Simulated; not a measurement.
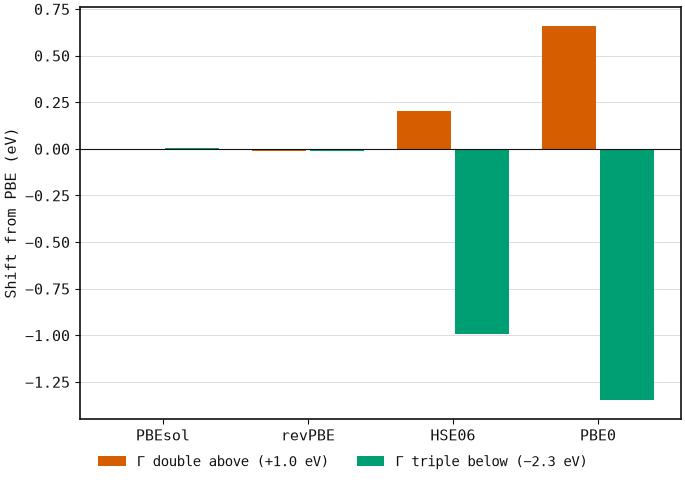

Levels near the Fermi level of CsCl-type TaRu, space group Pm-3m (No. 221), 2 atoms in the cell (cubic a = 3.187 Å), a metal, by five methods on one cell, as shifts from PBE. Each level is counted from the Fermi level of its run and named by k point, degeneracy (spin aside) and side; the legend gives its PBE energy.

Which method departs most from PBE, and how?

Answer. PBE0: it moves Γ double above by +0.66 eV and Γ triple below by −1.35 eV. Exact exchange pushes filled levels down from the Fermi level and so widens the occupied bands.

```
method  Γ double above (eV)  Γ triple below (eV)
   PBE                 0.99                −2.34
PBEsol                 0.98                −2.33
revPBE                 0.98                −2.35
 HSE06                 1.19                −3.33
  PBE0                 1.65                −3.69
```

Settings. PBE: built-in PAW, 8×8×8 k mesh, 420 eV cutoff, Gaussian smearing of 0.013 eV. PBEsol: built-in PAW, 8×8×8 k mesh, 420 eV cutoff, Fermi-Dirac smearing of 0.05 eV. revPBE: built-in PAW, 8×8×8 k mesh, 420 eV cutoff, Fermi-Dirac smearing of 0.05 eV. HSE06: built-in PAW, 5×5×5 k mesh in the self-consistent step, 420 eV cutoff, Fermi-Dirac smearing of 0.05 eV. PBE0: built-in PAW, 5×5×5 k mesh in the self-consistent step, 420 eV cutoff, Fermi-Dirac smearing of 0.05 eV. No run carries moments or holds spin-orbit coupling.

Spin-orbit coupling is left out, which matters for Ta. PBEsol, revPBE, HSE06 and PBE0: the PAW data sets were made with another functional. PBE, PBEsol and revPBE: the k mesh is thin for a metal, so its Fermi level is uncertain. HSE06 and PBE0: the k mesh is coarse, so the values aren't converged, least of all with exact exchange. PBE0: unscreened exact exchange wrongly thins out the states at the Fermi level of a metal. The meshes or smearings differ, which moves the Fermi levels.

Cost: 5 timed runs behind this (inputs of 2 atoms) took 0.86 to 17 s of wall time each (median 2 s), on 2 threads of AMD EPYC 7R43 (Zen 3) or Arm Neoverse V1. Of these: PBE single point, 0.86 s; revPBE band structure, 1.6 s; PBEsol band structure, 2 s. Launch command: `dft run input.yaml --threads 2 --pin off --max-ram 5632MiB --backend cpu --events-out ev --progress --plain --runs-dir out`. The times give a sense of scale, and aren't a controlled comparison. The hosts were shared, and the program was a development build.
